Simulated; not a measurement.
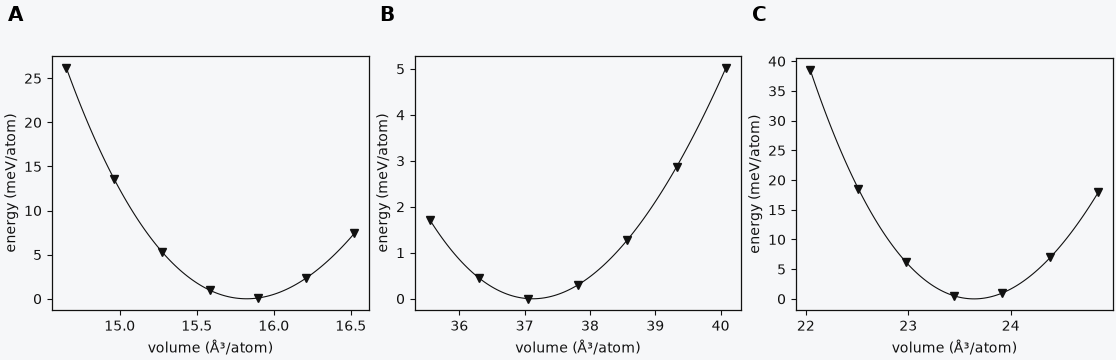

Each panel shows the energy against volume for one of these solids: Ga₂Cu, P4/mmm (No. 123); Na, P6_3/mmc (No. 194); TaSe₂, R3m (No. 160).

Computed with an electronic-structure code: all-electron LAPW DFT, no spin polarisation; energies at scaled volumes of the given cell, shape and fractions fixed, counted from the fit's minimum, third-order Birch-Murnaghan fit. Level: PBE.

Match the panels to the solids.

A is Ga₂Cu (energy from 0.09 meV/atom to 26.22 meV/atom, V0 15.82 Å³/atom, B0 83.6 GPa); B is Na (energy from 0.00 meV/atom to 5.03 meV/atom, V0 37.12 Å³/atom, B0 7.7 GPa); C is TaSe₂ (energy from 0.50 meV/atom to 38.55 meV/atom, V0 23.64 Å³/atom, B0 101 GPa).

For Ga₂Cu, limits of the calculation: the atomic fractions, and in a volume scan the shape, are frozen while scaling, which makes layered, chain and framework solids too stiff.

For Na, limits of the calculation: the atomic fractions, and in a volume scan the shape, are frozen while scaling, which makes layered, chain and framework solids too stiff.

For TaSe₂, limits of the calculation: the atomic fractions, and in a volume scan the shape, are frozen while scaling, which makes layered, chain and framework solids too stiff.

Cost: 3 timed runs behind this (PBE equation of state; inputs of 2 to 3 atoms) took 12 s to 5.6 min of wall time each, on 1 to 2 threads of various Arm Neoverse and Intel Xeon processors. The hosts were shared, and the program was a development build.
